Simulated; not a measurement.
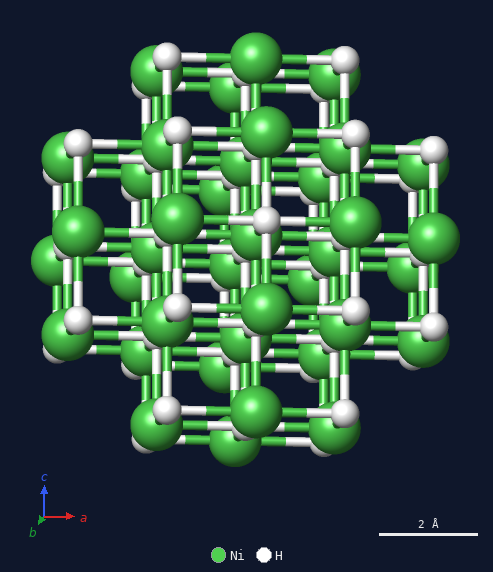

Solid NiH (set up in Fm-3m) (coarse preliminary run), before the relaxation. Style: ball-and-stick. Shown: the conventional cell (4 times the calculation's cell), from a free direction. Lengths and directions refer to the drawn axes.

Level of theory: DFT PBE, scalar-relativistic, plane waves, PAW.

Input file:
```yaml
crystal:
  lattice:
    - [0.0, 1.83867121, 1.83867121]
    - [1.83867121, 0.0, 1.83867121]
    - [1.83867121, 1.83867121, 0.0]
  atoms:
    - { symbol: Ni, position: [0.0, 0.0, 0.0] }
    - { symbol: H, position: [0.5, 0.5, 0.5] }
basis:
  ecutwfc: 420
kpoints:
  mp_grid: { grid: [8, 8, 8] }
hamiltonian:
  xc: pbe
scf:
  occupations: { method: gaussian, width: 0.1 }
  lower_state_search: "off"
output:
  forces: true
  stress: true
  eigenvalues: true
relax:
  adjacent_minimum: "off"
  f_tol: 0.04
  max_steps: 70
  cell: { stress_tol: 0.4 }
```

Run as
```bash
dft run input.yaml --threads 1 --pin off --max-ram 2048MiB --backend cpu --events-out ev --progress --plain --runs-dir out
```

Predict the outcome.

Answer. The energy falls by 11.6 meV per cell of the calculation in 2 accepted moves (3 points after the start). All forces vanish by symmetry, so only the cell relaxes. Pressure: 8.11 GPa at the start and 0.19 GPa at the end. At 1 point the geometry stayed and the basis and grid were re-selected for the new cell (energy shift of 0.7 meV per cell of the calculation at most each time). The atoms keep their places relative to the cell (all moves are under 0.005 Å). The volume changes by +3.7 %, with a = b = c 3.677 → 3.723 Å (+1.2 %). Some distances before and after: Ni1–H2 1.839 → 1.861 Å. The space group stays Fm-3m (No. 225). The run took 4.4 s on 1 thread of Arm Neoverse N1, on a shared host, peak memory 0.26 GiB.

Step by step:

| step | E − E(0), meV/atom | pressure, GPa | volume, Å³/atom | note |
| --- | --- | --- | --- | --- |
| 0 | 0.00 | 8.11 | 6.216 |  |
| 1 | -4.62 | 3.25 | 6.353 |  |
| 2 | -5.49 | 0.20 | 6.448 |  |
| 3 | -5.82 | 0.19 | 6.448 | same geometry, new basis |

The end point in the same view:

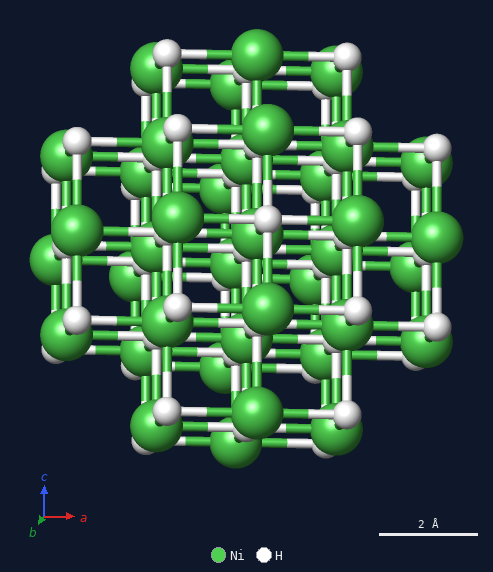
